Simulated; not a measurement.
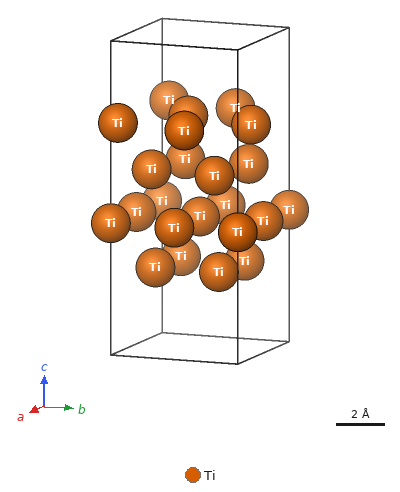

The structure (spheres-only view of the cell of the calculation, with the vacuum cut short, seen slightly off an axis).

Single-point calculation of Ti

Ti (slab, 16 atoms in the cell), computed with DFT PBE+D3(BJ), scalar-relativistic, plane waves, PAW, no spin polarisation.

The structure derives from an entry of the Crystallography Open Database. It belongs to a series of runs on one base structure; here: the slab at its places in the relaxed adsorbed structure. Figures and captions count atoms from 1; the log counts them from 0 in places.

## What the program printed
```
Engine: dft, aarch64-unknown-linux-gnu
Pseudopotentials: kind: paw
Pseudopotential: Ti, paw, valence charge 12, recommended cutoff 420 eV (normal), Ti.paw
Functional definition: PBE
  parameter kappa = 0.804
  parameter beta = 0.06672455060314922
  exchange = pbe_x(kappa = kappa, mu = beta*pi^2/3)
  correlation = pbe_c(beta = beta)
Crystal: 16 atoms, lattice volume = 870.017 Å³
Basis set: ecut = 420 eV, 17077 PW (Γ), exchange–correlation on 80×80×360 points (8 copies of the dense FFT grid, shifted against one another)
Bands: 116, of which v1, the nominal top of the filled ones, is band 96 counted from 1 (95 counted from 0)
Symmetry: 1 space group operations
Space group: P1 (ITA 1), of the structure as read, at distance tolerance 9.5e-5 Å
k-points: 10 of 16 (time reversal used)
Non-local potential: Ti, projectors of the file, l = 0: 3, l = 1: 2, l = 2: 3, l = 3: 1
PAW form: soft (Blöchl's): semilocal exchange-correlation on the pseudo side does not see the compensation charge
PAW one-centre angular grid: Ti, 590 points (default); XC on 64 Gauss nodes
Initial density: superposition of atomic densities (neutral atoms: chi_scale 0, normalization atom), corrected by the library's trained network
Initial wavefunctions: pseudopotential atomic-orbital guess
Functional: x = pbe(κ = 0.804, μ = 0.2195149727645171), c = pbe(β = 0.06672455060314922)
SCF iter   1: F=—  HF=-39993.318858 eV  |F-HF|=—  |Δ(HF+E_count)|=         —  Δρ=4.36e-3  dr2=2.50e0  ethr=1.77e-3  p=-0.034 e·Å  D=-7.17e-3 V/Å  ΔV_dip=0.19 eV  dr2_dipole=1.18e0  V_vac-E_F(+/−)=3.96/3.77 eV  ⟨swp⟩=8.8  Hψ=5468  notcnv=0
efield: sawtooth ramp at fractional position 0.8981 (placed from the atoms, in the widest stretch of the axis that holds none; the zero of the levels goes with the place), width 0.0400; the density the first Hamiltonian is built on has a dipole p = -0.034 e·Å; the dipole correction subtracts the counter field D = -7.17e-3 V/Å, which shifts the + side's vacuum level by +0.19 eV against the − side's; the planar-averaged density in the ramp window peaks in size at 4.6e-6 e/Å³
preconditioner: auto → LDOS  [metal: Δε(μ)=0.011 eV  Ē_g=2.104 eV  σ=0.100 eV  W_gap=0.06  n_scr=130 (ndim 8)  ℏωp=10.1 eV  f_vac=0.606  D(μ)=36.59/eV (n_scr^D=330)  β→1.0]
SCF iter   2: F=—  HF=-39993.303370 eV  |F-HF|=—  |Δ(HF+E_count)|=   1.55e-2  Δρ=2.04e-3  dr2=9.40e-2  ethr=1.30e-3  p=-0.006 e·Å  D=-1.25e-3 V/Å  ΔV_dip=0.03 eV  dr2_dipole=2.19e-2  V_vac-E_F(+/−)=4.05/4.01 eV  ⟨swp⟩=2.0  Hψ=1436  notcnv=0  defer=51
SCF iter   3: F=—  HF=-39993.302520 eV  |F-HF|=—  |Δ(HF+E_count)|=   8.50e-4  Δρ=7.77e-4  dr2=1.54e-2  ethr=4.90e-5  p=-0.009 e·Å  D=-1.88e-3 V/Å  ΔV_dip=0.05 eV  dr2_dipole=1.08e-3  V_vac-E_F(+/−)=4.07/4.02 eV  ⟨swp⟩=2.2  Hψ=1544  notcnv=0  defer=60
SCF iter   4: F=—  HF=-39993.301771 eV  |F-HF|=—  |Δ(HF+E_count)|=   7.49e-4  Δρ=2.72e-4  dr2=1.49e-3  ethr=8.03e-6  p=-0.006 e·Å  D=-1.18e-3 V/Å  ΔV_dip=0.03 eV  dr2_dipole=1.81e-5  V_vac-E_F(+/−)=4.07/4.04 eV  ⟨swp⟩=2.2  Hψ=1375  notcnv=0  defer=60
SCF iter   5: F=—  HF=-39993.302108 eV  |F-HF|=—  |Δ(HF+E_count)|=   3.37e-4  Δρ=1.58e-4  dr2=5.68e-4  ethr=7.74e-7  p=-0.004 e·Å  D=-7.58e-4 V/Å  ΔV_dip=0.02 eV  dr2_dipole=2.44e-5  V_vac-E_F(+/−)=4.08/4.06 eV  ⟨swp⟩=3.0  Hψ=1465  notcnv=0  defer=60
SCF iter   6: F=—  HF=-39993.302132 eV  |F-HF|=—  |Δ(HF+E_count)|=   2.36e-5  Δρ=6.02e-5  dr2=1.99e-4  ethr=2.96e-7  p=-0.002 e·Å  D=-4.81e-4 V/Å  ΔV_dip=0.01 eV  dr2_dipole=3.03e-5  V_vac-E_F(+/−)=4.08/4.07 eV  ⟨swp⟩=2.0  Hψ=1318  notcnv=0  defer=60
SCF iter   7: F=—  HF=-39993.302142 eV  |F-HF|=—  |Δ(HF+E_count)|=   1.03e-5  Δρ=2.25e-5  dr2=2.21e-5  ethr=1.03e-7  p=-0.001 e·Å  D=-2.76e-4 V/Å  ΔV_dip=0.01 eV  dr2_dipole=1.67e-6  V_vac-E_F(+/−)=4.09/4.08 eV  ⟨swp⟩=2.0  Hψ=1255  notcnv=0  defer=60
SCF iter   8: F=—  HF=-39993.301691 eV  |F-HF|=—  |Δ(HF+E_count)|=   4.51e-4  Δρ=1.13e-5  dr2=4.37e-6  ethr=1.15e-8  p=-0.001 e·Å  D=-1.59e-4 V/Å  ΔV_dip=0.00 eV  dr2_dipole=7.32e-7  V_vac-E_F(+/−)=4.09/4.08 eV  ⟨swp⟩=2.1  Hψ=1491  notcnv=0  defer=33
SCF iter   9: F=—  HF=-39993.301692 eV  |F-HF|=—  |Δ(HF+E_count)|=   1.16e-6  Δρ=4.19e-6  dr2=4.08e-7  ethr=2.28e-9  p=-0.001 e·Å  D=-1.22e-4 V/Å  ΔV_dip=0.00 eV  dr2_dipole=4.47e-8  V_vac-E_F(+/−)=4.09/4.08 eV  ⟨swp⟩=2.1  Hψ=1406  notcnv=0  defer=33
SCF iter  10: F=-39993.301692 eV  HF=-39993.301692 eV  |F-HF|=2.41e-8  |Δ(HF+E_count)|=   2.60e-7  Δρ=1.93e-6  dr2=7.16e-8  ethr=5.21e-11  p=-0.001 e·Å  D=-1.10e-4 V/Å  ΔV_dip=0.00 eV  dr2_dipole=9.97e-9  V_vac-E_F(+/−)=4.09/4.08 eV  ⟨swp⟩=19.5  Hψ=5162  notcnv=0
SCF 1 converged in 10 iterations: F = -39993.301692 eV  dr2 = 7.16e-8
  greatest PAW one-centre occupation: 0.999 electrons in one spin orbital (limit 2), on the Ti atom at site 7 (counted from 0), in its partial waves of l = 0
```

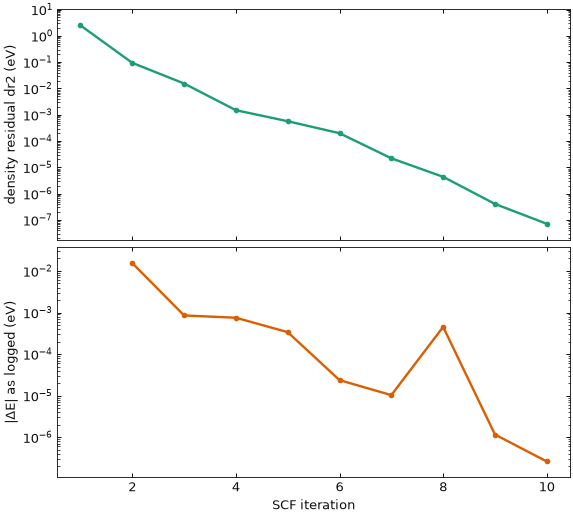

Convergence of the self-consistent field: density residual dr2 and size of the energy change against the SCF iteration. The residual falls at every step.

```
SCF converged after 10 iterations
Free energy (F): -39993.301692 eV
Harris-Foulkes:  -39993.301692 eV  (|F-HF|=2.41e-8)
Internal energy: -39993.110605 eV  (E = F + TS)
E sigma→0 (E₀):  -39993.206149 eV
Entropy (-TS):   -0.191087 eV (-11.943 meV/atom)
Fermi energy:    1.577454 eV
Dipole field:    D = -0.000045 V/Å  (p = -0.000218 e·Å, saw-weighted, corrected)
Work function:   Φ+ = 4.0854 eV   Φ− = 4.0842 eV
Levels:          The Fermi level and band energies are counted from a zero that moves with the ramp; work functions are not
--- Per-component energies (eV) ---
  E_band       = -4752.212910
  E_kinetic    = 4350.258555
  E_local      = -232636.733438  (includes V_loc(G=0)·N_el)
  E_nonlocal   = 141.439181
  E_hartree    = 114035.947449
  E_xc         = -1548.939688
  E_vxc        = -1936.715548  (∫ρ·V_xc dr)
  E_paw        = -16766.363121  (= ΣΔE_a)
  E_vpaw       = -2742.360929  (= ΣTr[D̂ρ^β])
  E_aug_tail   = 0.001948  (compensation charges beyond the density's cutoff)
  E_efield     = 0.000000  (sawtooth field / dipole correction)
  E_vefield    = -0.000602  (∫n·V_field dr)
  E_ewald      = 92438.296559
  E_disp       = -7.018051  (pairwise vdW)
  E_smearing   = -0.191087  (= −TS)
  E_closure    = 0.000000  (closes the sum)
  Σ components = -39993.301692   (vs F -39993.301692, Δ=0.00e0)
--- Forces (eV/Å), atoms counted from 1 ---
  atom   1  Ti    -0.01119009    -0.01239576     0.50369073
  atom   2  Ti    -0.01358183     0.00409541     0.54881627
  atom   3  Ti    -0.00142696    -0.00621742     0.52620988
  atom   4  Ti     0.01745647     0.00678985     0.53846124
  atom   5  Ti    -0.08939554    -0.10262502    -0.63498671
  atom   6  Ti    -0.00677210     0.01670454    -0.53506991
  atom   7  Ti     0.09331198    -0.03769374    -0.62174046
  atom   8  Ti     0.02878093     0.09836941    -0.57601073
  atom   9  Ti    -0.01736895     0.15003511     0.54571300
  atom  10  Ti     0.16110639    -0.06110410     0.48537464
  atom  11  Ti    -0.14347676    -0.02414945     0.35895578
  atom  12  Ti    -0.12345267    -0.16060642     0.76651009
  atom  13  Ti     0.09391474    -0.02113284    -0.93215706
  atom  14  Ti     0.15407120    -0.68957264    -0.29161414
  atom  15  Ti    -0.15268503     0.53422839     0.07371526
  atom  16  Ti     0.01070488     0.30527449    -0.75599684
  max |Σ_I F_I| component: 1.29e-4 eV/Å
--- Band table (eV; the first three rows and the last of 10) ---
  k-point 0: bands = ["-55.2678", "-55.2505", "-55.2007", "-55.1421", "-55.1404", "-55.1277", "-55.0922", "-55.0645", "-54.9415", "-54.8858", "-54.8685", "-54.8609", "-54.8227", "-54.8128", "-54.8030", "-54.7280", "-31.6885", "-31.6866", "-31.6750", "-31.6735", "-31.6641", "-31.6537", "-31.6352", "-31.6212", "-31.6167", "-31.6125", "-31.6124", "-31.6047", "-31.5845", "-31.5582", "-31.5157", "-31.4419", "-31.4026", "-31.3666", "-31.3432", "-31.3339", "-31.3200", "-31.3166", "-31.2812", "-31.2766", "-31.2407", "-31.2229", "-31.2191", "-31.1956", "-31.1910", "-31.1747", "-31.1685", "-31.1615", "-31.1392", "-31.0827", "-31.0769", "-31.0221", "-31.0104", "-30.9971", "-30.9862", "-30.9631", "-30.9490", "-30.9383", "-30.9315", "-30.9063", "-30.8929", "-30.8809", "-30.8412", "-30.8147", "-4.0056", "-2.8613", "-1.6042", "-1.0116", "-0.8019", "-0.7882", "-0.7355", "-0.7115", "-0.6886", "-0.6222", "-0.2571", "-0.1329", "-0.1217", "-0.0595", "-0.0500", "0.1029", "0.1387", "0.2029", "0.3131", "0.8728", "0.8867", "0.9085", "1.1040", "1.2700", "1.2959", "1.4008", "1.4178", "1.4848", "1.5193", "1.5612", "1.6191", "1.7224", "1.7366", "1.8450", "1.9323", "1.9695", "1.9953", "2.0211", "2.0341", "2.0932", "2.1828", "2.2412", "2.2675", "2.2790", "2.4419", "2.5774", "2.7617", "2.7699", "2.7977", "2.8522", "2.9272", "2.9644"]
  k-point 1: bands = ["-55.2635", "-55.2509", "-55.1921", "-55.1501", "-55.1340", "-55.1302", "-55.0994", "-55.0659", "-54.9337", "-54.8904", "-54.8659", "-54.8596", "-54.8209", "-54.8182", "-54.8040", "-54.7307", "-31.6751", "-31.6710", "-31.6573", "-31.6468", "-31.6256", "-31.6194", "-31.6176", "-31.6060", "-31.5976", "-31.5938", "-31.5861", "-31.5753", "-31.5718", "-31.5554", "-31.5205", "-31.4597", "-31.3856", "-31.3484", "-31.3421", "-31.3310", "-31.3169", "-31.3107", "-31.3009", "-31.2745", "-31.2686", "-31.2539", "-31.2279", "-31.2158", "-31.2131", "-31.1833", "-31.1750", "-31.1637", "-31.1470", "-31.0844", "-31.0627", "-31.0540", "-31.0287", "-31.0031", "-30.9960", "-30.9797", "-30.9600", "-30.9521", "-30.9429", "-30.9312", "-30.9032", "-30.8969", "-30.8459", "-30.8347", "-3.6694", "-2.5488", "-1.5467", "-1.3210", "-0.9515", "-0.7561", "-0.5485", "-0.5364", "-0.5046", "-0.4749", "-0.2970", "-0.0627", "0.0403", "0.0863", "0.1923", "0.2487", "0.2946", "0.3526", "0.4360", "0.7775", "0.9003", "0.9589", "1.0327", "1.0660", "1.1748", "1.2520", "1.3968", "1.4614", "1.4934", "1.5389", "1.5751", "1.6181", "1.6888", "1.7134", "1.7757", "1.8166", "1.9167", "1.9723", "2.0530", "2.1256", "2.1797", "2.2311", "2.2807", "2.3265", "2.4851", "2.5380", "2.7021", "2.7793", "2.8056", "2.8298", "2.8661", "2.9271"]
  k-point 2: bands = ["-55.2565", "-55.2539", "-55.1713", "-55.1710", "-55.1328", "-55.1168", "-55.1167", "-55.0673", "-54.9208", "-54.9019", "-54.8657", "-54.8505", "-54.8296", "-54.8165", "-54.8053", "-54.7335", "-31.6608", "-31.6551", "-31.6343", "-31.6328", "-31.6170", "-31.6049", "-31.5899", "-31.5877", "-31.5814", "-31.5679", "-31.5665", "-31.5482", "-31.5144", "-31.4913", "-31.4635", "-31.4620", "-31.4044", "-31.3997", "-31.3966", "-31.3518", "-31.3451", "-31.3123", "-31.2886", "-31.2821", "-31.2794", "-31.2592", "-31.2262", "-31.2098", "-31.1960", "-31.1946", "-31.1930", "-31.1596", "-31.1226", "-31.1076", "-31.0981", "-31.0706", "-31.0510", "-31.0384", "-31.0080", "-30.9963", "-30.9833", "-30.9678", "-30.9556", "-30.9526", "-30.9188", "-30.8965", "-30.8539", "-30.8367", "-2.7587", "-2.7474", "-1.7544", "-1.7511", "-0.6961", "-0.6806", "-0.2717", "-0.2576", "-0.2033", "-0.1876", "-0.1268", "-0.1100", "0.0920", "0.1773", "0.1927", "0.2156", "0.5751", "0.6080", "0.6828", "0.6993", "0.7878", "0.8142", "0.8214", "0.8690", "1.0334", "1.1493", "1.2035", "1.3199", "1.4039", "1.4657", "1.5179", "1.6146", "1.6258", "1.6537", "1.9295", "1.9478", "2.0456", "2.0527", "2.1260", "2.1533", "2.1917", "2.2372", "2.3196", "2.3598", "2.4358", "2.4579", "2.6669", "2.6696", "2.7050", "2.7641", "2.9040", "2.9287"]
  k-point 9: bands = ["-55.2538", "-55.2534", "-55.1459", "-55.1442", "-55.1439", "-55.1421", "-55.1342", "-55.0687", "-54.9045", "-54.8814", "-54.8781", "-54.8628", "-54.8432", "-54.8161", "-54.8026", "-54.7360", "-31.6511", "-31.6485", "-31.5707", "-31.5588", "-31.5548", "-31.5545", "-31.5514", "-31.5491", "-31.5455", "-31.5323", "-31.5192", "-31.4941", "-31.4378", "-31.4347", "-31.4307", "-31.4292", "-31.4218", "-31.4216", "-31.4192", "-31.4178", "-31.4023", "-31.3705", "-31.3423", "-31.3341", "-31.2741", "-31.2663", "-31.2500", "-31.2395", "-31.2014", "-31.1901", "-31.1816", "-31.1773", "-31.1253", "-31.1217", "-31.1183", "-31.1086", "-31.0701", "-31.0461", "-31.0385", "-31.0180", "-31.0159", "-30.9969", "-30.9692", "-30.9547", "-30.9390", "-30.9200", "-30.9021", "-30.8498", "-1.7369", "-1.7312", "-1.7242", "-1.7182", "-0.7989", "-0.7942", "-0.7842", "-0.7793", "0.1276", "0.1433", "0.1565", "0.1644", "0.2504", "0.2609", "0.2799", "0.3156", "0.8278", "0.9238", "0.9950", "1.0077", "1.0573", "1.0808", "1.1038", "1.1108", "1.1165", "1.1312", "1.1688", "1.1792", "1.2720", "1.2917", "1.3199", "1.3438", "1.3981", "1.4118", "1.4404", "1.4542", "1.5667", "1.6560", "1.7155", "1.7442", "2.0957", "2.1265", "2.2573", "2.2709", "2.5456", "2.5464", "2.5469", "2.5495", "2.6595", "2.7141", "2.7837", "2.8198"]
```

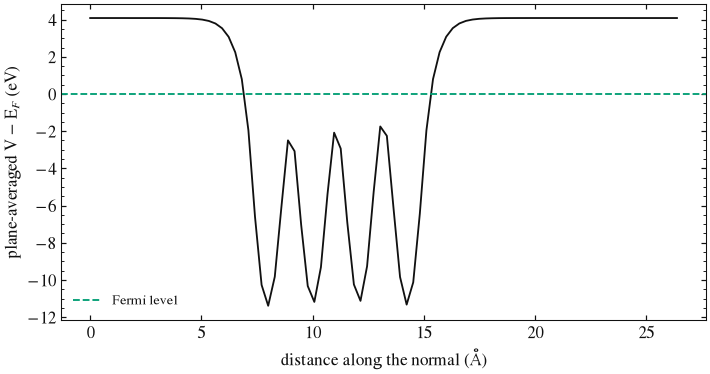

Plane average of the electrostatic potential energy of an electron across the cell, from the Fermi level. The vacuum level lies 4.09 eV above the Fermi level.

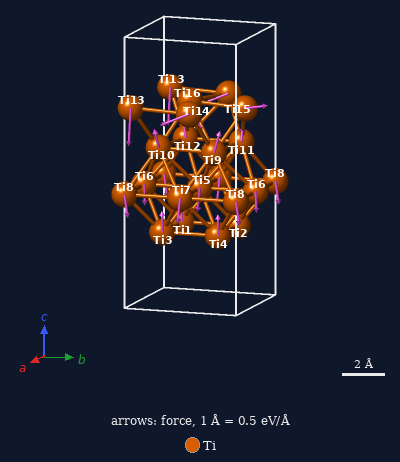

Forces on the atoms as pink arrows (ball-and-stick view of the cell of the calculation, with the vacuum cut short, seen slightly off an axis; atoms are numbered from 1 in the order of the input). The largest act on Ti13 (0.94 eV/Å); Ti16 (0.82 eV/Å); Ti12 (0.79 eV/Å); Ti14 (0.76 eV/Å), among others. The geometry is not a stationary point of this energy.

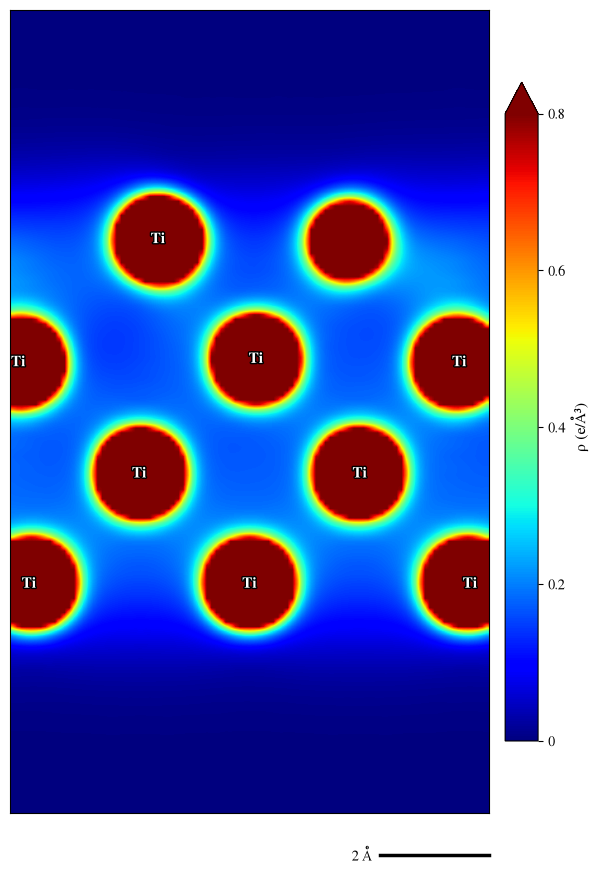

Valence charge density (pseudo) on the (11̄0) plane of the calculation cell, a cut from vacuum to vacuum. Ti–Ti (2.74 Å): ρ is about 0.21 e/Å³ halfway. Ti–Ti (2.86 Å): the density is about 0.21 e/Å³ at the midpoint. The density dies away to nearly zero in the vacuum. The fields are those of the smooth PAW valence density.

This output came from the following input.

## Input
```yaml
crystal:
  lattice:
    - [5.7102790045, 0.0, 0.0]
    - [0.0, 5.7102790045, 0.0]
    - [0.0, 0.0, 26.6816655098]
  atoms:
    - { symbol: Ti, position: [0.25, 0.25, 0.2998313579] }
    - { symbol: Ti, position: [0.25, 0.75, 0.2998313579] }
    - { symbol: Ti, position: [0.75, 0.25, 0.2998313579] }
    - { symbol: Ti, position: [0.75, 0.75, 0.2998313579] }
    - { symbol: Ti, position: [0.5, 0.5, 0.3754971181] }
    - { symbol: Ti, position: [0.5, 0.0, 0.3754971181] }
    - { symbol: Ti, position: [0.0, 0.5, 0.3754971181] }
    - { symbol: Ti, position: [0.0, 0.0, 0.3754971181] }
    - { symbol: Ti, position: [0.7402023022, 0.7112496462, 0.4518908365] }
    - { symbol: Ti, position: [0.741601486, 0.2164299292, 0.4548299528] }
    - { symbol: Ti, position: [0.2420738314, 0.7804953595, 0.4539009605] }
    - { symbol: Ti, position: [0.2463017381, 0.2830328394, 0.4541336975] }
    - { symbol: Ti, position: [0.0206995818, 0.0642926185, 0.5363613903] }
    - { symbol: Ti, position: [0.0091821469, 0.5822809023, 0.5312807284] }
    - { symbol: Ti, position: [0.5326787067, -0.0843934491, 0.5284582381] }
    - { symbol: Ti, position: [0.5309524408, 0.4208401021, 0.5358233256] }
basis:
  ecutwfc: 420
kpoints:
  mp_grid: { grid: [4, 4, 1] }
hamiltonian:
  xc: pbe
  dispersion: d3bj
scf:
  occupations: { method: gaussian, width: 0.1 }
output:
  forces: true
  eigenvalues: true
  write_density: true
  volumetric_format: npy
efield:
  axis: 3
  dipole_correction: true
  ramp_width: 0.04
```

Launched with:
```bash
dft run input.yaml --threads 4 --pin off --max-ram 10240MiB --backend cpu --events-out ev --progress --plain --runs-dir out
```

## Results in brief

- outcome: converged
- electrons treated: 192
- free energy: −39993.3017 eV
- work function, top face: 4.09 eV
- work function, bottom face: 4.08 eV
- Fermi energy: 1.577 eV
- gap on the k-point mesh: none (metallic)
- work function (upper face): 4.09 eV
- largest force (length of the vector): 0.937 eV/Å
- hardware: 4 threads of Arm Neoverse V2, 24 GiB of memory available, shared host
- wall time: 30 s (CPU time 1.9 min)
- peak memory: 2.2 GiB
